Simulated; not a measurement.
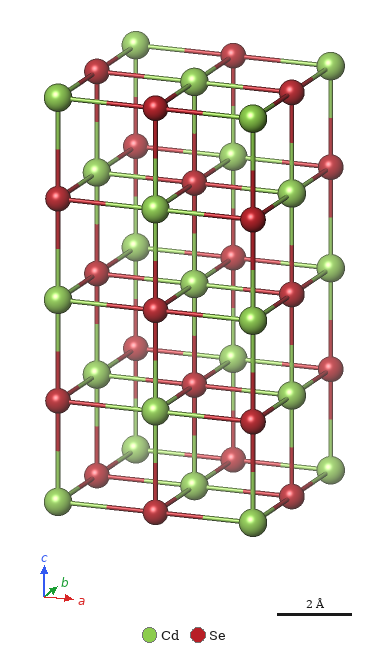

This is a symmetric starting cell of CdSe. A ball-and-stick model of the conventional cell (4 times the calculation's cell), repeated 1 × 1 × 2 with one cell outlined, seen slightly off an axis. Lengths and directions refer to the drawn axes.

The calculation used DFT PBEsol, scalar-relativistic, plane waves, PAW. Set-up: plane-wave cutoff 420 eV; k-point mesh 12 × 12 × 12; occupations gaussian; smearing width 0.1 eV; no spin polarisation.

Change: The cell is strained by −6.3 % along [1 1 1] and +5.7 % across it (volume +4.6 %), the atoms keeping their fractional coordinates. No relaxation follows. The starting cell wasn't computed here and needn't be at equilibrium, so the pressure needn't be due to the change alone.

What is the effect?

Answer. The pressure is −6.0 GPa (not all of it need come from the change, since the unchanged cell can be under pressure at this level too). The principal stresses (compression positive) are −2.4 GPa along [1 1 1] and −7.8 GPa across it. All forces vanish by symmetry. Near-neighbour distances before and after: Cd–Se 2.874 → 2.927 Å. The space group (tolerance 0.01 Å) goes from Fm-3m (No. 225) to R-3m (No. 166).

Drawn alike, the variant:

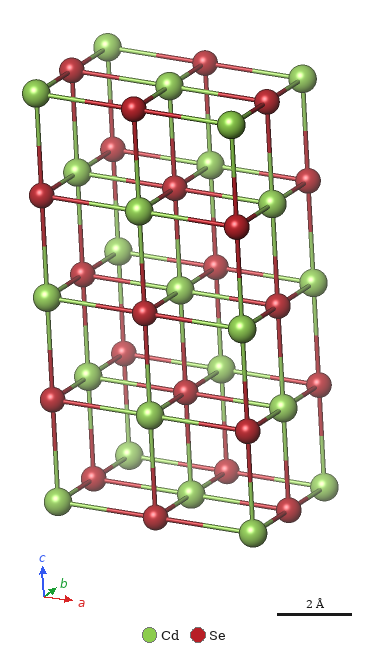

The PBEsol single point behind this (2 atoms in its input) took 16 s of wall time on one thread (processor not recorded). The program was a development build.
